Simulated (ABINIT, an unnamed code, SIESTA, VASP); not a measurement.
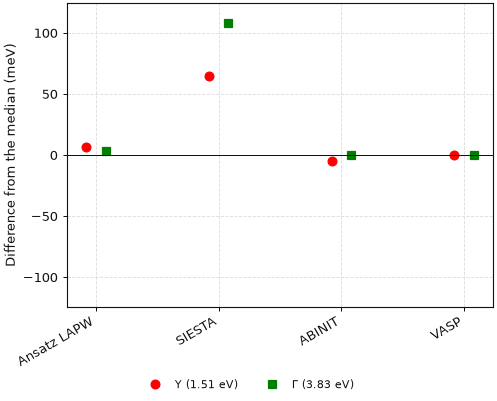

Direct gap at each named k point, for InSe, space group C2/m (No. 12), 4 atoms in the primitive cell; a = 6.18 Å, b = 6.18 Å, c = 5.07 Å, α = 108.68°, β = 108.68°, γ = 38.85°. Four programs ran PBE (no spin polarisation, no spin-orbit coupling) on the same cell and 7×7×6 k mesh. The plot shows each result less the median of the plane-wave and all-electron runs, which the legend gives. In reduced coordinates of the cell that was run, Y is (0, 0, −0.5). The smallest gap over all k points computed is less than these values: 1.13 eV in ABINIT, from the valence top at (−0.429, −0.429, 0.167) in reduced coordinates to the conduction bottom at Y.

Question: How well do the programs agree?

Answer: The plane-wave and all-electron programs (ABINIT, VASP and unnamed-code LAPW) agree within 13 meV at these points. SIESTA departs by up to +108 meV (at Γ).

| program | kind | valence electrons | Y (eV) | Γ (eV) |
| --- | --- | --- | --- | --- |
| unnamed-code LAPW | all-electron | – | 1.516 | 3.832 |
| SIESTA | local basis | 58 | 1.574 | 3.937 |
| ABINIT | plane waves | 38 | 1.504 | 3.829 |
| VASP | plane waves | 38 | 1.509 | 3.829 |

Settings. all-electron LAPW, Fermi-Dirac smearing of 0.05 eV (unnamed code). PseudoDojo 0.4 standard (PBE files), Fermi-Dirac smearing of 0.05 eV (SIESTA 5.4.2). JTH PAW PBE v2.0, 599 eV cutoff, Fermi-Dirac smearing of 0.05 eV (ABINIT). VASP PAW PBE potentials, release 64 (In_d, Se), 520 eV cutoff, Fermi-Dirac smearing of 0.05 eV (VASP 6.6.1).

Spin-orbit coupling is left out, which matters for In and Se. LDA, GGA and most meta-GGA functionals understate gaps. The cell comes from a database of computed structures, and whether it is the stable form of this composition wasn't checked. SIESTA: the basis of atomic orbitals isn't converged, which shifts gaps and empty levels.

Cost of the runs:

- ABINIT: on 1 thread of an Arm Neoverse V2, started by `abinit run.abi > log 2>&1`.
- VASP: on 1 core of an Intel Xeon 6975P-C (Granite Rapids), started by `mpirun -np 1 vasp_std > vasp.out`.
- unnamed code: 28 s of wall time on 2 threads of an Intel Xeon 6975P-C (Granite Rapids), started by `dft run input.yaml --threads 2 --pin off --max-ram 6144MiB --backend cpu --events-out ev --progress --plain --runs-dir out`.
- SIESTA: on 1 thread of an Arm Neoverse V1, started by `siesta InSe.fdf > InSe.out 2>&1`.

Each run was timed once on a host shared with other jobs, which can slow it. A time includes anything else that the run computed. The unnamed code was a development build.
